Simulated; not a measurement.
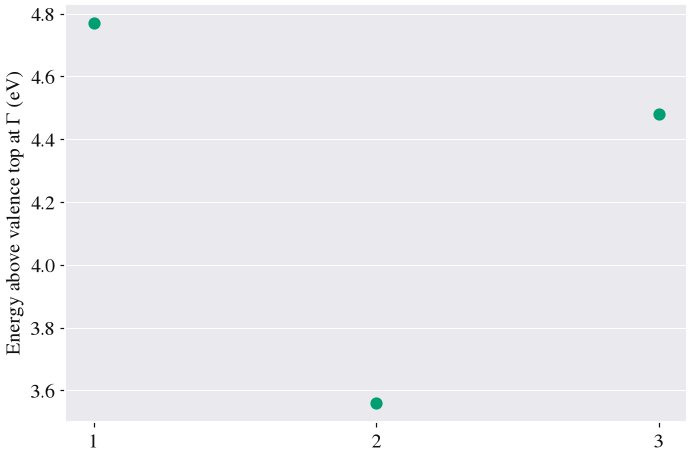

Lowest conduction level at Γ, counted from the valence-band top at Γ, by several methods on one cell of rocksalt LuN, space group Fm-3m, 2 atoms in the primitive cell; cubic a = 4.766 Å. All runs are without spin-orbit coupling and carry no moments. The smallest gap lies off these points.

Which column is which method? They are r2SCAN, HSE06 and HSE form (30 %, ω 0.2/Å).

1 is HSE form (30 %, ω 0.2/Å); 2 is r2SCAN; 3 is HSE06.

```csv
method,program,Γ (eV)
r2SCAN,unnamed code,3.56
HSE06,unnamed code,4.48
"HSE form (30 %, ω 0.2/Å)",unnamed code,4.77
```

Settings. r2SCAN: built-in PAW, 10×10×10 k mesh, 500 eV cutoff, Fermi-Dirac smearing of 0.05 eV. HSE06: built-in PAW, 6×6×6 k mesh, 420 eV cutoff, Fermi-Dirac smearing of 0.05 eV. HSE form (30 %, ω 0.2/Å): built-in PAW, 5×5×5 k mesh, 420 eV cutoff, Fermi-Dirac smearing of 0.05 eV.

These are three of the 17 methods that were run on this cell. Spin-orbit coupling is left out, which matters for Lu. The PAW data sets were made with another functional. LDA, GGA and most meta-GGA functionals understate gaps. r2SCAN: semilocal functionals put the filled 4f levels of Lu too high. HSE06: the k mesh is thin for exact exchange. HSE form (30 %, ω 0.2/Å): the k mesh is coarse, so the values aren't converged, least of all with exact exchange. Over all k points computed the smallest gap is 0.27 eV in r2SCAN, 0.91 eV in HSE06 and 1.39 eV in HSE form (30 %, ω 0.2/Å), and a mesh with an odd division can miss a smaller one.

Time and hardware: 3 timed runs behind this (inputs of 2 atoms) took 3.8 to 20 s of wall time each, on 2 threads of various AMD EPYC, Arm Neoverse and Intel Xeon processors, plus one NVIDIA H100 GPU for one of the runs. Of these: r2SCAN band structure, 3.8 s on 2 threads; HSE06 single point, 20 s on one NVIDIA H100 GPU, with 2 threads. Each time covers all that its run computed. The hosts were shared with other jobs. The program was a development build.
